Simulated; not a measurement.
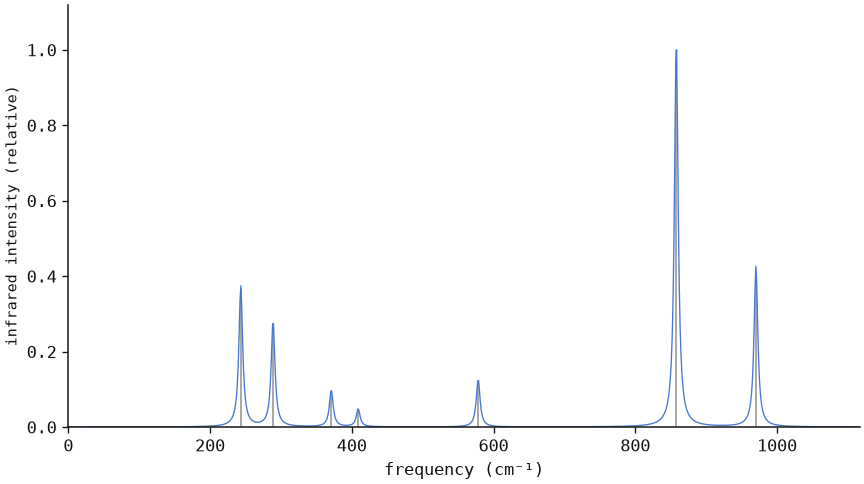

The plot gives the computed infrared spectrum of the zone-centre phonons. Lines are broadened by Lorentzians of 6.4 cm⁻¹ full width; the spectrum is scaled to its strongest line. These are zero-field (TO) frequencies; inactive modes don't show.

Method: perturbation theory at the zone centre of a relaxed insulator, optical modes (intensities summed over a level), dielectric tensors and Born charges, a negative frequency is imaginary, spin-unpolarised plane waves. Level: PBEsol.

Question: For which of these solids was it computed?
A. ZrO₂, P4_2/nmc (No. 137), 11.1 Å³/atom
B. HfSiO₄, I4_1/amd (No. 141), 10.8 Å³/atom
C. BaBrF, P4/nmm (No. 129), 24.5 Å³/atom
D. SrGeO₃, Pm-3m (No. 221), 11.0 Å³/atom

Answer: B, HfSiO₄: strongest line at 857.8, highest clear line at 970.2 cm⁻¹. The others give: ZrO₂, strongest line at 434.2, highest clear line at 434.2 cm⁻¹; BaBrF, strongest line at 195.9, highest clear line at 262.8 cm⁻¹; SrGeO₃, strongest line at 252.1, highest clear line at 600.0 cm⁻¹.

For SrGeO₃, limits of the calculation: response not fully shown to be converged on the k mesh.

Cost: 4 timed runs behind this (PBEsol phonon) took 16 s to 9 min of wall time each, on 4 threads of Arm Neoverse V1 or Intel Xeon 6975P-C (Granite Rapids). Launch command: `dft run input.yaml --threads 4 --pin off --max-ram 7372MiB --backend cpu --events-out ev --progress --plain --runs-dir out`. The hosts were shared, and the program was a development build.
